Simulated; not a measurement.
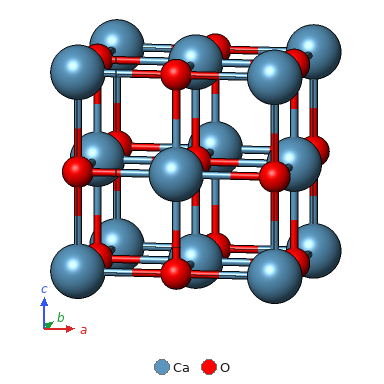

Shown here is a ball-and-stick view of the crystal, taken slightly off an axis. Thin lines show the conventional unit cell, with boundary atoms drawn in all their periodic places.

Notes on the structure:

- Formula: CaO.
- The atoms follow space group Fm-3m (No. 225); the Bravais lattice is face-centred cubic.
- Type of structure: rock salt (NaCl type).
- It has 8 atoms to the cell (4 Ca, 4 O).
- Each Ca atom is coordinated by six O in an octahedral arrangement. The neighbours of O are six Ca in an octahedral arrangement.
- The bonds build a three-dimensional framework.

Origin of the cell: a measured structure from the Crystallography Open Database. Earlier steps of the study may have refined or changed the cell and positions. It went into a calculation with the program.

Run time: a run of the PBE single point behind this (2 atoms in its input) took 1.4 s of wall time on one thread of Arm Neoverse N1, with a peak memory of 0.25 GiB. The host was shared, and the program was a development build.
